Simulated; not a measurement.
The structure in question:

```
Hg Br
1.0
     4.66000    0.00000    0.00000
     0.00000    4.66000    0.00000
     0.00000    0.00000   11.12000
Hg Br
4 4
Direct
  0.50000 0.50000 0.60800
  0.00000 0.00000 0.89200
  0.00000 0.00000 0.10800
  0.50000 0.50000 0.39200
  0.50000 0.50000 0.85800
  0.00000 0.00000 0.64200
  0.00000 0.00000 0.35800
  0.50000 0.50000 0.14200
```

> What crystal do these data define?

The stoichiometry is HgBr. Space group I4/mmm (No. 139), lattice body-centred tetragonal. With Z = 4, the cell contains 4 Hg, 4 Br. With all contacts inside bonding distance counted, the coordination numbers are Hg 2 and Br 1.

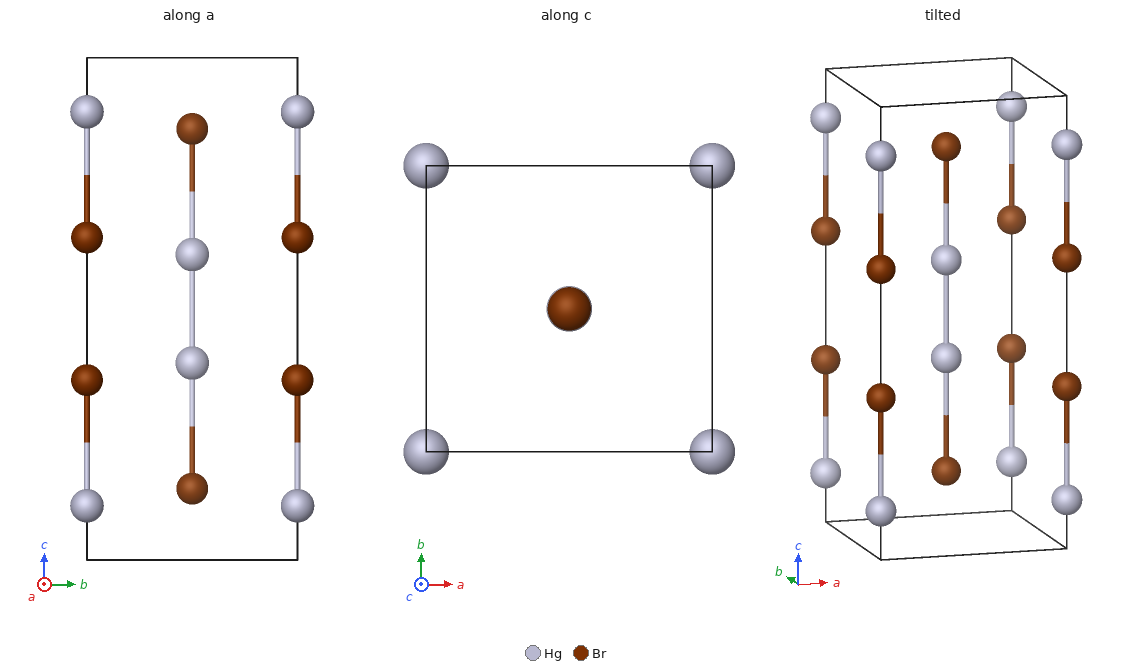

Ball-and-stick representation of a periodic structure, projected along the a axis, along the c axis and slightly off an axis. The conventional unit cell is outlined; an atom on or near a face, edge or corner is repeated at each equivalent position.

Its origin is a structure as deposited in the Crystallography Open Database. Earlier steps of the study may have refined or changed the cell and positions. A calculation with the program used it as input.

At this level of theory the cell isn't at rest (force components up to 3.7 eV/Å), so its distances can differ from those at equilibrium, the more so the softer the solid.

Run time: the PBE+D3(BJ) single point behind this (16 atoms in its input) took 1.8 s on 4 threads of Intel Xeon 6975P-C (Granite Rapids), with a peak memory of 0.93 GiB. Launch command: `dft run input.yaml --threads 4 --pin off --max-ram 5120MiB --backend cpu --events-out ev --progress --plain --runs-dir out`. The host was shared, and the program was a development build.
